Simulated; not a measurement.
**Run report: Ti3O, geometry relaxation (part 2 of 2)**

The same run, continued: Ti3O (P6₃/mcm, 8 atoms in the cell); DFT r2SCAN, scalar-relativistic, plane waves, PAW, no spin polarisation; cutoff 500 eV, 12×12×8 k-mesh, Gaussian smearing of 0.1 eV. The structure derives from a Materials Project entry. It belongs to a series of runs on one base structure; here: volume × 0.88, shape and atoms relaxed.

Geometry of the input (Å; fractional positions):
```
4.8945  0.0000  0.0000
-2.4473  4.2388  0.0000
0.0000  0.0000  4.6898
Ti -0.0000  0.6670  0.7500
Ti 0.0000  0.3330  0.2500
Ti 0.6670  0.0000  0.7500
Ti 0.6670  0.6670  0.2500
Ti 0.3330  0.3330  0.7500
Ti 0.3330  0.0000  0.2500
O  0.0000  0.0000  0.5000
O  0.0000  0.0000  0.0000
```

Output, continued:
```
--- Forces (eV/Å), atoms counted from 1 ---
  atom   1  Ti    -0.00002648     0.00004586     0.00000000
  atom   2  Ti     0.00002648    -0.00004586     0.00000000
  atom   3  Ti     0.00005296     0.00000000     0.00000000
  atom   4  Ti     0.00002648     0.00004586     0.00000000
  atom   5  Ti    -0.00002648    -0.00004586     0.00000000
  atom   6  Ti    -0.00005296    -0.00000000     0.00000000
  atom   7  O      0.00000000     0.00000000     0.00000000
  atom   8  O      0.00000000     0.00000000    -0.00000000
  max |Σ_I F_I| component: 1.39e-17 eV/Å
--- Stress (GPa, compression-positive) ---
       24.923688      -0.000000       0.000000
        0.000000      24.923688       0.000000
        0.000000       0.000000      24.925514
  P = ⅓ Tr σ = 24.9243 GPa (249.243 kbar)
--- Band table (eV; the first three rows and the last of 95) ---
  k-point 0: bands = ["-42.8835", "-42.7157", "-42.6566", "-42.6566", "-42.6539", "-42.6539", "-18.7039", "-18.6300", "-18.1520", "-18.1520", "-18.1245", "-18.1222", "-18.1083", "-18.1083", "-18.0331", "-18.0331", "-17.9985", "-17.9985", "-17.8785", "-17.7138", "-17.6280", "-17.6280", "-17.5382", "-17.5382", "-6.5399", "-5.7735", "6.5118", "8.3580", "8.3580", "8.5520", "8.5520", "10.9363", "11.1641", "14.2938", "14.3549", "14.5842", "14.5842", "15.0584", "15.5582", "15.5806", "15.5806", "16.3349", "16.3349", "16.6613", "17.4899", "17.4899", "17.9397", "18.1884", "18.1884", "18.3313", "18.3313"]
  k-point 1: bands = ["-42.8772", "-42.7222", "-42.6565", "-42.6565", "-42.6540", "-42.6540", "-18.6717", "-18.6136", "-18.1966", "-18.1966", "-18.1742", "-18.1742", "-18.1390", "-18.1153", "-17.9668", "-17.9668", "-17.9528", "-17.9528", "-17.8880", "-17.7518", "-17.6241", "-17.6241", "-17.5413", "-17.5413", "-6.5096", "-5.8020", "6.6451", "8.3522", "8.3522", "8.5299", "8.5299", "10.7524", "11.2173", "14.1904", "14.4129", "14.6602", "14.6602", "15.0656", "15.5940", "15.6363", "15.6363", "16.2713", "16.2713", "16.6549", "17.3890", "17.3890", "17.9266", "18.1940", "18.1940", "18.4794", "18.4794"]
  k-point 2: bands = ["-42.8592", "-42.7406", "-42.6562", "-42.6562", "-42.6542", "-42.6542", "-18.5821", "-18.5672", "-18.2643", "-18.2643", "-18.2528", "-18.2528", "-18.1835", "-18.0891", "-17.9151", "-17.8879", "-17.8879", "-17.8827", "-17.8827", "-17.8581", "-17.6132", "-17.6132", "-17.5500", "-17.5500", "-6.4238", "-5.8832", "7.0343", "8.3411", "8.3411", "8.4745", "8.4745", "10.1332", "11.5289", "13.8597", "14.5696", "14.8705", "14.8705", "15.0746", "15.7179", "15.7973", "15.7973", "16.0933", "16.0933", "16.5947", "17.1191", "17.1191", "17.9100", "18.3503", "18.3503", "18.5985", "18.5985"]
  k-point 94: bands = ["-42.7082", "-42.7082", "-42.7017", "-42.7017", "-42.7017", "-42.7017", "-18.6113", "-18.6113", "-18.2875", "-18.2875", "-18.2875", "-18.2875", "-17.9484", "-17.9484", "-17.8969", "-17.8969", "-17.8969", "-17.8969", "-17.7432", "-17.7432", "-17.7432", "-17.7432", "-17.6330", "-17.6330", "-6.1511", "-6.1511", "8.3124", "8.3124", "8.3124", "8.3124", "8.5798", "8.5798", "13.9165", "13.9165", "13.9165", "13.9165", "15.2288", "15.2288", "15.2288", "15.2288", "15.3248", "15.3248", "17.0706", "17.0706", "17.4050", "17.4050", "17.4050", "17.4050", "18.3474", "18.3474", "19.2490"]
--- Relaxed structure (3 steps of the walk, 3 accepted, 1 SCFs on fresh bases) ---
  F+E_penalty+E_count = -16168.67894799 eV   max|allowed force component| = 5.296e-5 eV/Å   (the final SCF, on the basis selected at the relaxed cell)
  cell:  # Å, volume = 97.3004 Å³
    - [4.8876323059745825, 2.8826854105719242e-11, 0.0]
    - [-2.4438161530122557, 4.232813741317092, 0.0]
    - [0.0, 0.0, 4.7031317463079665]
  atoms:
    - { symbol: Ti, position: [-1.1102230246251565e-16, 0.6653327674459469, 0.7499999999999999] }
    - { symbol: Ti, position: [-2.7755575615628914e-17, 0.33466723255405273, 0.24999999999999994] }
    - { symbol: Ti, position: [0.6653327674459472, 1.5931024907623656e-19, 0.7499999999999999] }
    - { symbol: Ti, position: [0.6653327674459472, 0.6653327674459472, 0.24999999999999994] }
    - { symbol: Ti, position: [0.33466723255405284, 0.3346672325540528, 0.7499999999999999] }
    - { symbol: Ti, position: [0.33466723255405284, 8.250196839820896e-20, 0.24999999999999994] }
    - { symbol: O, position: [6.322195642706414e-20, 1.2090610953430652e-19, 0.4999999999999999] }
    - { symbol: O, position: [6.322195642706414e-20, 1.2090610953430652e-19, -3.422161891928228e-36] }
```

Trajectory as extended XYZ (Å, eV, eV/Å), 4 frames, from step=1 to step=4:
```
8
Lattice="4.8945 0.0000 0.0000 -2.4473 4.2388 0.0000 0.0000 0.0000 4.6898" Properties=species:S:1:pos:R:3:forces:R:3 step=1 energy=-16168.67167 pressure_GPa=25.66
Ti   -1.6323    2.8272    3.5174    0.1443  -0.2499   0.0000
Ti   -0.8150    1.4116    1.1725   -0.1443   0.2499   0.0000
Ti    3.2646    0.0000    3.5174   -0.2886   0.0000   0.0000
Ti    1.6323    2.8272    1.1725   -0.1443  -0.2499   0.0000
Ti    0.8150    1.4116    3.5174    0.1443   0.2499   0.0000
Ti    1.6300    0.0000    1.1725    0.2886   0.0000   0.0000
O     0.0000    0.0000    2.3449    0.0000   0.0000   0.0000
O     0.0000    0.0000    0.0000    0.0000   0.0000   0.0000
8
Lattice="4.8895 0.0000 0.0000 -2.4447 4.2344 0.0000 0.0000 0.0000 4.6996" Properties=species:S:1:pos:R:3:forces:R:3 step=2 energy=-16168.67888 pressure_GPa=24.91
Ti   -1.6264    2.8171    3.5247   -0.0073   0.0126   0.0000
Ti   -0.8183    1.4174    1.1749    0.0073  -0.0126   0.0000
Ti    3.2529    0.0000    3.5247    0.0145   0.0000   0.0000
Ti    1.6264    2.8171    1.1749    0.0073   0.0126   0.0000
Ti    0.8183    1.4174    3.5247   -0.0073  -0.0126   0.0000
Ti    1.6366    0.0000    1.1749   -0.0145   0.0000   0.0000
O     0.0000    0.0000    2.3498    0.0000   0.0000   0.0000
O     0.0000    0.0000    0.0000    0.0000   0.0000   0.0000
8
Lattice="4.8876 0.0000 0.0000 -2.4438 4.2328 0.0000 0.0000 0.0000 4.7031" Properties=species:S:1:pos:R:3:forces:R:3 step=3 energy=-16168.67895 pressure_GPa=24.92
Ti   -1.6260    2.8162    3.5273    0.0000   0.0001   0.0000
Ti   -0.8179    1.4166    1.1758    0.0000  -0.0001   0.0000
Ti    3.2519    0.0000    3.5273    0.0001   0.0000   0.0000
Ti    1.6260    2.8162    1.1758    0.0000   0.0001   0.0000
Ti    0.8179    1.4166    3.5273    0.0000  -0.0001   0.0000
Ti    1.6357    0.0000    1.1758   -0.0001   0.0000   0.0000
O     0.0000    0.0000    2.3516    0.0000   0.0000   0.0000
O     0.0000    0.0000    0.0000    0.0000   0.0000   0.0000
8
Lattice="4.8876 0.0000 0.0000 -2.4438 4.2328 0.0000 0.0000 0.0000 4.7031" Properties=species:S:1:pos:R:3:forces:R:3 step=4 energy=-16168.67895 pressure_GPa=24.92
Ti   -1.6260    2.8162    3.5273    0.0000   0.0000   0.0000
Ti   -0.8179    1.4166    1.1758    0.0000   0.0000   0.0000
Ti    3.2519    0.0000    3.5273    0.0001   0.0000   0.0000
Ti    1.6260    2.8162    1.1758    0.0000   0.0000   0.0000
Ti    0.8179    1.4166    3.5273    0.0000   0.0000   0.0000
Ti    1.6357    0.0000    1.1758   -0.0001   0.0000   0.0000
O     0.0000    0.0000    2.3516    0.0000   0.0000   0.0000
O     0.0000    0.0000    0.0000    0.0000   0.0000   0.0000
```

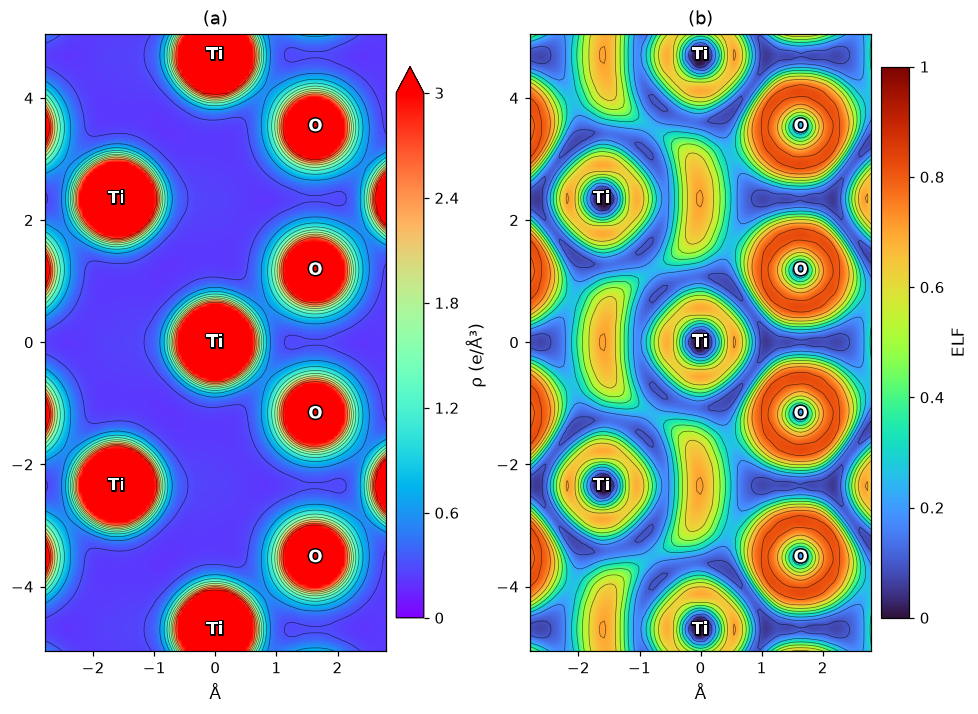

Fig. 1: (a) valence charge density (pseudo); (b) ELF on the (100) plane of the conventional cell. Ti–O (2.01 Å): the density is about 0.56 e/Å³ at the midpoint; the ELF is about 0.15 at the midpoint (a polar contact without a shared pair, in a metal). Ti–Ti (2.85 Å): ρ at the midpoint is about 0.2 e/Å³; the ELF is about 0.25 at the midpoint (no localised pair between them). Away from the nuclei the density in this plane falls to 0.2 e/Å³ at its lowest. The strong features right at Ti lie inside the PAW spheres (semicore, d or f shells) and say nothing about bonding. The plotted fields are those of the smooth pseudo-waves, so they aren't physical inside the PAW spheres.

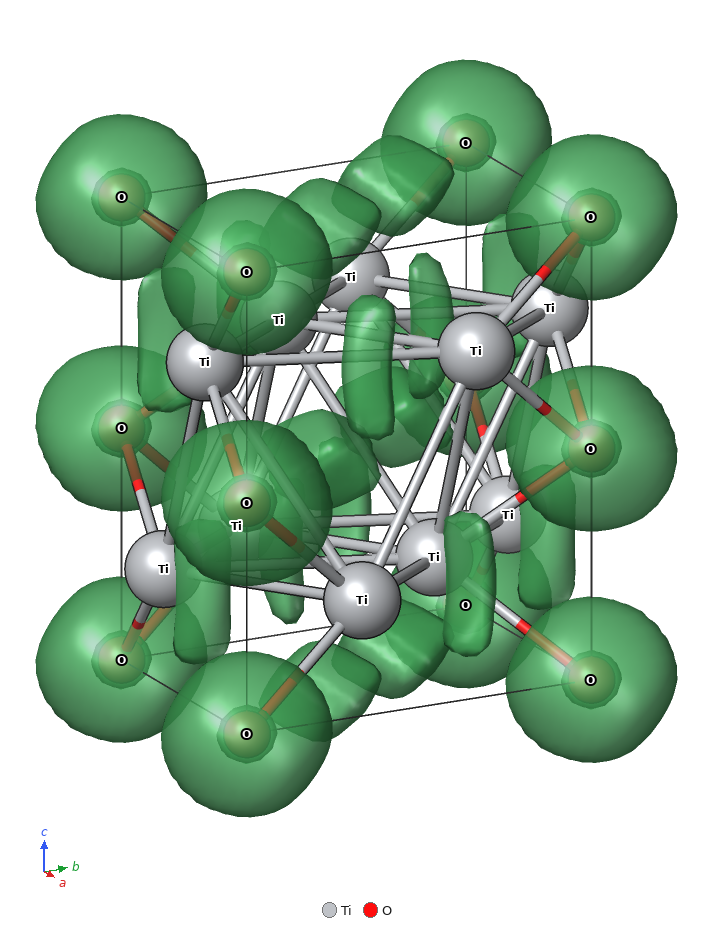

Fig. 2: Isosurface of the ELF at 0.6 (green), seen slightly off an axis. Core shells and regions of very low density are left out. Sticks mark near contacts. The outline is the cell set on symmetry axes. Profiles from the grid: Ti–O (2.01 Å): the ELF is about 0.15 at the midpoint (a polar contact without a shared pair, in a metal). Ti–Ti (2.82 Å): the ELF is about 0.30 at the midpoint (no localised pair between them).

Key numbers:

```csv
quantity,value
outcome,converged
space group (tolerance 0.01 Å),P6₃/mcm (193)
electrons treated,84
free energy,−16168.6789 eV
Fermi energy,16.556 eV
gap on the k-point mesh,none (metallic)
pressure,24.92 GPa
final volume,97.30 Å³
largest force (length of the vector) at the end,under 0.001 eV/Å
final cell,"a = 4.888 Å, b = 4.888 Å, c = 4.703 Å, α = 90.00°, β = 90.00°, γ = 120.00°"
hardware,"2 threads of Intel Xeon (Granite Rapids), 192 GiB of memory available, shared host"
wall time,55 s (CPU time 1.8 min)
peak memory,0.92 GiB
```

Notes:

The cell is under a pressure of 25 GPa at this level, so it is not at its volume of zero pressure.
